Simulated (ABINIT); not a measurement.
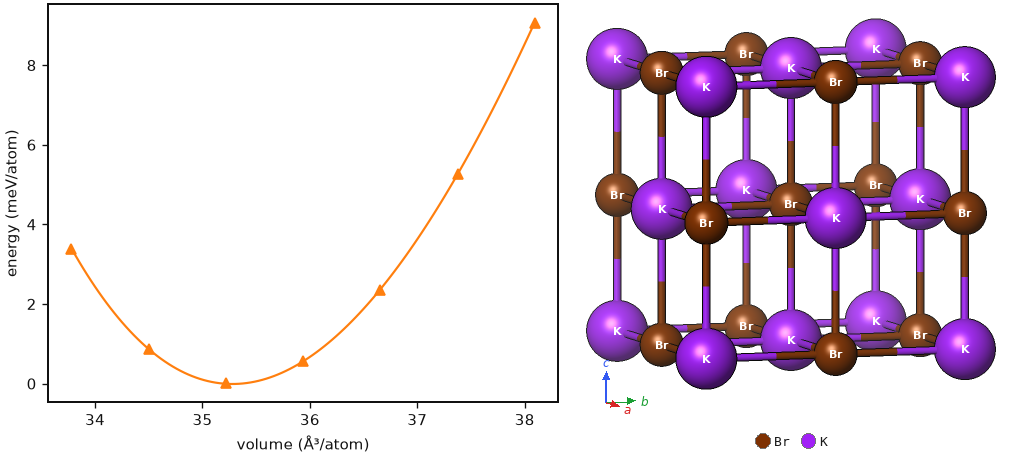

The picture above shows the energy against volume for KBr, space group Fm-3m (No. 225). The conventional cell is drawn beside the plot.

The given structure:
```
CELL_PARAMETERS angstrom
0.00000 3.30000 3.30000
3.30000 0.00000 3.30000
3.30000 3.30000 0.00000
ATOMIC_POSITIONS crystal
Br 0.50000 0.50000 0.50000
K 0.00000 0.00000 0.00000
```

Calculation (ABINIT 10.8.3): plane-wave DFT, no spin polarisation; energies at scaled volumes of the given cell, shape and fractions fixed, counted from the fit's minimum, third-order Birch-Murnaghan fit. Level: PBEsol.

k mesh 7×7×7; occupations Fermi–Dirac; smearing width 0.05 eV; potentials JTH PAW PBE v2.0; wave cutoff 408.2 eV; program settings ecut fine grid 816.342 eV.

This calculation gives: equilibrium volume 35.28 Å³/atom and bulk modulus 15.5 GPa.

Now the level changes from PBEsol to PBE. The second calculation uses wave cutoff 544.2277 eV. What happens?

The equilibrium volume rises from 35.28 to 37.82 Å³/atom (+7.2 %) and the bulk modulus falls from 15.5 to 13.4 GPa (−14 %).

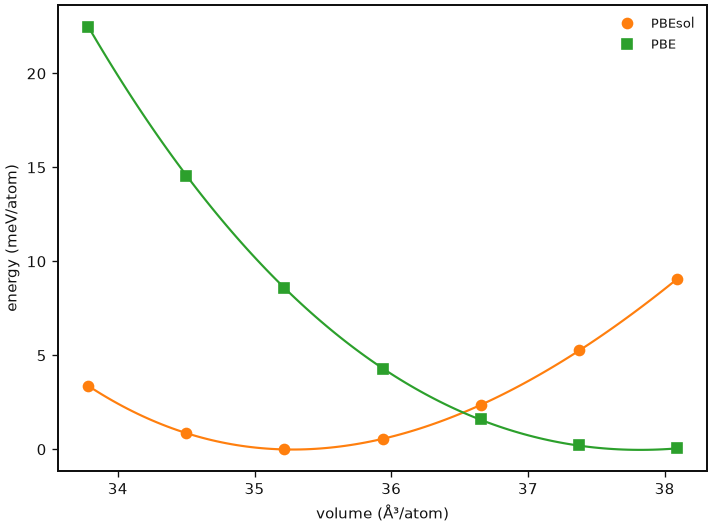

The two results together.

For both, limits of the calculation: pressures at fixed basis lie under the slope of the energies.

V0 and the bulk modulus come from third-order Birch–Murnaghan fits.

Wall-clock times with 2 atoms in the input: PBEsol equation of state, 1.8 min; PBE equation of state, 1.9 min. They ran on one thread of Arm Neoverse V1. Launch command: `abinit run.abi > log 2>&1`. Each time covers all that its run computed. The hosts were shared, so the times are rough.
